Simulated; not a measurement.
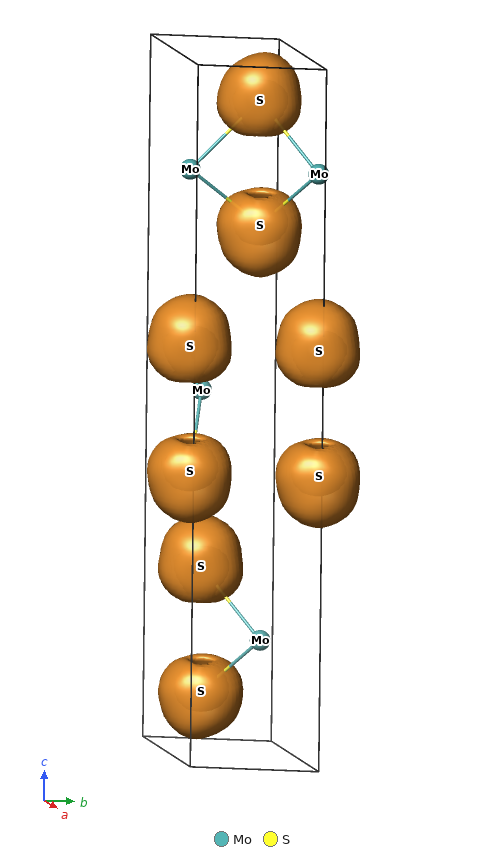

Figure 1: MoS2. Isosurface of the electron localisation function at 0.75 (orange), seen slightly off an axis. Only the valence region is drawn (cores and ρ < 0.01 e/Å³ removed). Sticks mark near contacts.

Space group P1; a point of a scan over the structure, not its minimum; not relaxed (largest force 0.3 eV/Å); computed without spin polarisation; PAW files of the earlier set (soft_1).

Computed with DFT PBE+D3(BJ), scalar-relativistic, plane waves, PAW.

**Where are the electrons localised?**

At this value the surface marks out six regions wrapped around S (the valence shell of each), counted in one cell of 9 atoms. Regions shared between cells count once.

Values along some short contacts:
Mo–S (2.40 Å): the ELF peaks at about 0.85 in the valence shell of S, 0.8 Å from its nucleus, and is about 0.45 at the midpoint.

Timing: the PBE+D3(BJ) single point behind this (9 atoms in its input) needed 77 s on 2 threads of Arm Neoverse N1, with a peak memory of 0.73 GiB. The host was shared, and the program was a development build.
